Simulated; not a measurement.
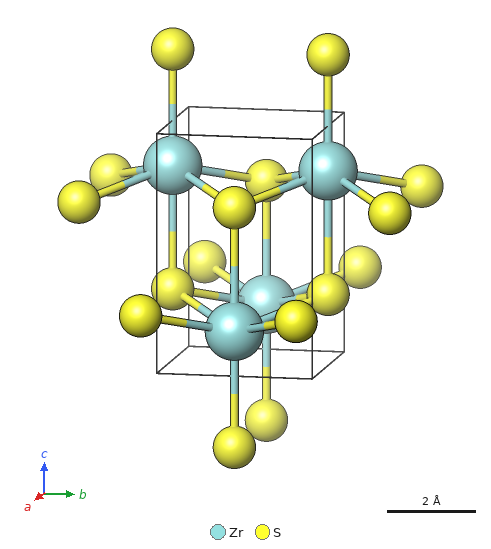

We look at a ball-and-stick model of the crystal slightly off an axis. The wireframe shows the conventional unit cell. Some atoms of the next cells are drawn as well. Cell: a = 3.61 Å, b = 3.61 Å, c = 5.53 Å, α = 90.00°, β = 90.00°, γ = 90.00°.

It goes back to a structure as deposited in the Crystallography Open Database. Earlier steps of the study may have refined or changed the cell and positions. It went into a calculation with the program.

Describe the arrangement of the atoms.

Answer. It has the composition ZrS. Space group: P4/nmm (No. 129). Lattice: primitive tetragonal. There are 4 atoms in the cell: 2 Zr, 2 S. Zr is linked to six S at about 2.6 to 2.9 Å. S is linked to six Zr at about 2.6 to 2.9 Å. Some metal-metal contacts may not be counted. The bonds build a three-dimensional framework.

Computational set-up: unnamed code, DFT r2SCAN, scalar-relativistic, plane waves, PAW, E_cut = 500 eV, a 12×12×8 sampling of the Brillouin zone, Gaussian smearing of 0.1 eV, no spin polarisation.

Does it come out as a metal, or with a gap?

Answer. No gap: in this calculation bands cross the Fermi level.

What charge does Bader's analysis assign to each element?

Answer. Zr +1.49 e; S -1.49 e.

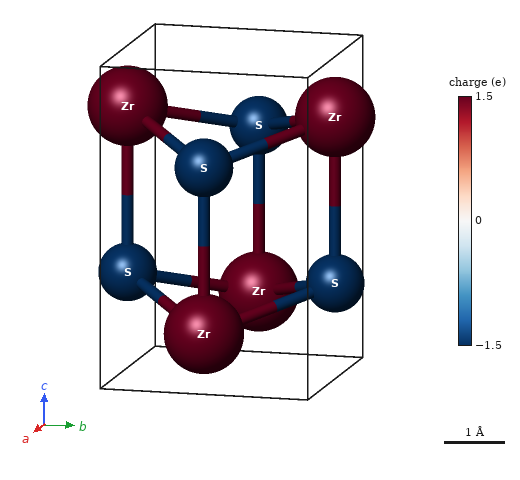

The atoms coloured by those charges. The run's cell of 4 atoms is drawn.

Is this the optimised geometry for these settings?

Answer. No. The largest force is 0.04 eV/Å, on Zr. The pressure is -0.1 GPa, close to zero.

The r2SCAN single point behind this (4 atoms in its input) took 1.7 min on one thread (processor not recorded). The program was a development build.
